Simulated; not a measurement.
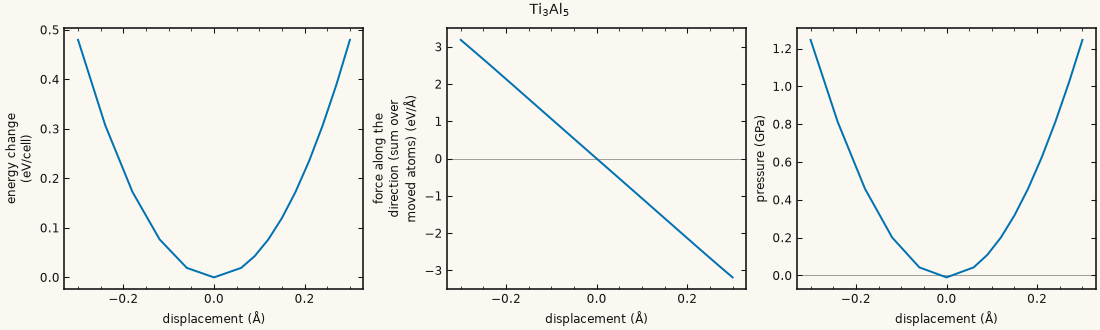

**Figure.** Energy change, force along the direction (sum over moved atoms) and pressure against displacement for Ti₃Al₅, space group P4/mmm (No. 123).

The points at displacement −0.24, −0.12, 0.06, 0.18 and 0.3 follow from computed ones by symmetry.

The energy rises on both sides of the starting structure, which is therefore the lowest of these points. The energy change is 0.4798 eV/cell at displacement −0.30 Å and 0.4798 eV/cell at 0.30 Å; the lowest computed point is at displacement 0.00 Å (0.0000 eV/cell), in a single well. The force along the direction (sum over moved atoms) falls from 3.19 eV/Å at displacement −0.30 Å to −3.19 eV/Å at 0.30 Å, and changes sign near 0.00 Å. The pressure goes from 1.246 GPa at displacement −0.30 Å to 1.246 GPa at 0.30 Å, not monotonically, with a low of −0.010 GPa at 0.00 Å. The harmonic force constant k (E = k x²/2 near the start) is 10.6 eV/Å².

How it was computed, with an electronic-structure code: one atom of a crystal moved along a line, all else fixed, by plane-wave density functional theory with PAW datasets, free energies less that of the undisturbed cell, pressure positive in compression; scalar-relativistic. Level: PBEsol, no spin polarisation.

```csv
setting,value
wave cutoff,420 eV
k mesh,10×10×6
occupations,Gaussian
smearing width,0.15 eV
k shift,"(0, 0, 0) (mesh steps)"
start,relaxed
moved atom,1
direction,"(0, 1, 0) (Cartesian unit vector)"
```

The given structure:
```yaml
crystal:
  lattice:
    - [3.88330, 0.00000, 0.00000]
    - [0.00000, 3.88330, 0.00000]
    - [0.00000, 0.00000, 8.29688]
  atoms:
    - { symbol: Ti, position: [0.00000, 0.00000, 0.50000] }
    - { symbol: Ti, position: [0.50000, 0.50000, 0.00000] }
    - { symbol: Ti, position: [0.50000, 0.50000, 0.50000] }
    - { symbol: Al, position: [0.00000, 0.50000, 0.25235] }
    - { symbol: Al, position: [0.00000, 0.50000, 0.74765] }
    - { symbol: Al, position: [0.50000, 0.00000, 0.25235] }
    - { symbol: Al, position: [0.50000, 0.00000, 0.74765] }
    - { symbol: Al, position: [0.00000, 0.00000, 0.00000] }
```

Run times: 10 of the runs behind this (PBEsol single point; inputs of 8 atoms) took 7.4 to 13 s of wall time each (median 13 s), on 2 threads of Intel Xeon 6975P-C (Granite Rapids). Launch command: `dft run input.yaml --threads 2 --pin off --max-ram 5120MiB --backend cpu --events-out ev --progress --plain --runs-dir out`. The hosts were shared, so the times are rough. The program was a development build.
